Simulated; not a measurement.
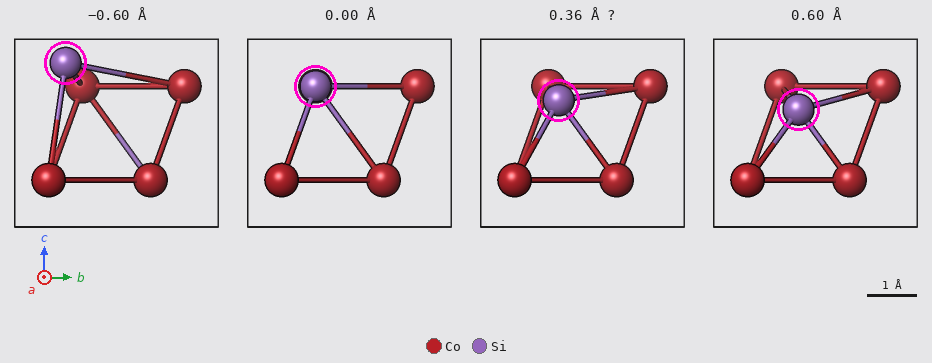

Solid Co3Si (P6_3/mmc): a Si atom (one in each cell of 8 atoms) is moved towards the nearest copy of atom 4 (Co) at 2.410 Å, all else fixed. The picture is a ball-and-stick view of the cell of the calculation, seen along the a axis. The ringed atoms are those of the scanned coordinate.

Theory: DFT PBEsol, scalar-relativistic, plane waves, PAW. Set-up: plane-wave cutoff 420 eV; k-point mesh 12 × 12 × 10; occupations gaussian; smearing width 0.15 eV; no spin polarisation. Energies (free energies at the smearing named) are counted from the relaxed crystal.

```json
{"displacement (Å)": "−0.60", "E − E(ref) (eV/cell)": "2.20"}
{"displacement (Å)": "−0.48", "E − E(ref) (eV/cell)": "1.32"}
{"displacement (Å)": "−0.36", "E − E(ref) (eV/cell)": "0.70"}
{"displacement (Å)": "−0.24", "E − E(ref) (eV/cell)": "0.30"}
{"displacement (Å)": "−0.12", "E − E(ref) (eV/cell)": "0.07"}
{"displacement (Å)": "0.00", "E − E(ref) (eV/cell)": "0.00"}
{"displacement (Å)": "0.24", "E − E(ref) (eV/cell)": "0.31"}
{"displacement (Å)": "0.36", "E − E(ref) (eV/cell)": "?"}
{"displacement (Å)": "0.48", "E − E(ref) (eV/cell)": "1.44"}
{"displacement (Å)": "0.60", "E − E(ref) (eV/cell)": "2.53"}
```

Question: Fill in the missing row.

Answer: A straight line between the two neighbours gives 0.88 eV/cell. A cubic through the four nearest rows (0.00, 0.24, 0.48, 0.60) gives, with Lagrange weights, (−0.0500)(0.00) + (0.5000)(0.31) + (0.7500)(1.44) + (−0.2000)(2.53) = 0.73 eV/cell. The calculation gives 0.74 eV/cell, so the cubic is 0.01 eV/cell too low and the straight line 0.14 eV/cell too high, as the curve bends upwards here.

The whole profile:

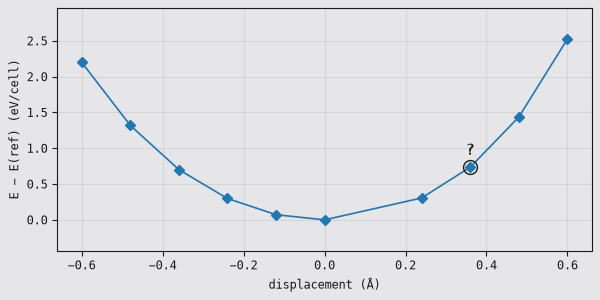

Limits of the set-up: an element that often carries a moment was run without spin polarisation.

Run times: 10 of the runs behind this (PBEsol single point; inputs of 8 atoms) took 5.5 to 36 s of wall time each (median 31 s), on 2 threads of AMD EPYC 9R45 (Zen 5). Launch command: `dft run input.yaml --threads 2 --pin off --max-ram 5120MiB --backend cpu --events-out ev --progress --plain --runs-dir out`. The hosts were shared, so the times are rough. The program was a development build.
